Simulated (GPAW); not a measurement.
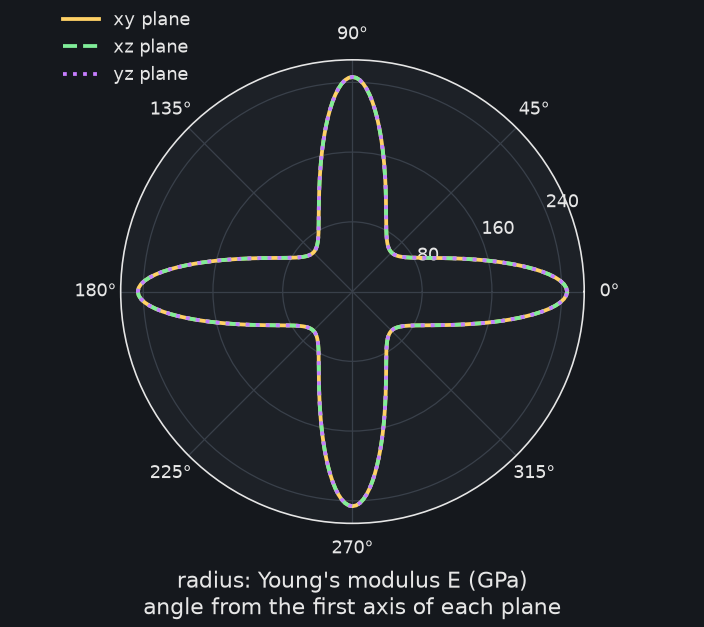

The picture above shows the Young's modulus as a function of direction in the xy, xz and yz planes.

Method: PAW DFT in plane waves, on a grid or in atomic orbitals, no spin polarisation; elastic constants in Voigt order on the axes of the given cell (GPAW 26.7.0). Level: PBE.

> For which of these solids was it computed?
A. GaAs, P6_3mc (No. 186), 24.0 Å³/atom
B. Cu₂O, Pn-3m (No. 224), 13.5 Å³/atom
C. ScF₃, Pm-3m (No. 221), 16.5 Å³/atom

C, ScF₃: E along x, y, z: 246, 246, 246 GPa. The others give: Cu₂O, E along x, y, z: 24.2, 24.2, 24.2 GPa; GaAs, E along x, y, z: 104, 104, 125 GPa.

Time and hardware: 3 timed runs behind this (PBE elastic-constant; inputs of 4 to 6 atoms) took 7.6 to 30 min of wall time each, on one thread of various Arm Neoverse processors. The hosts were shared with other jobs.
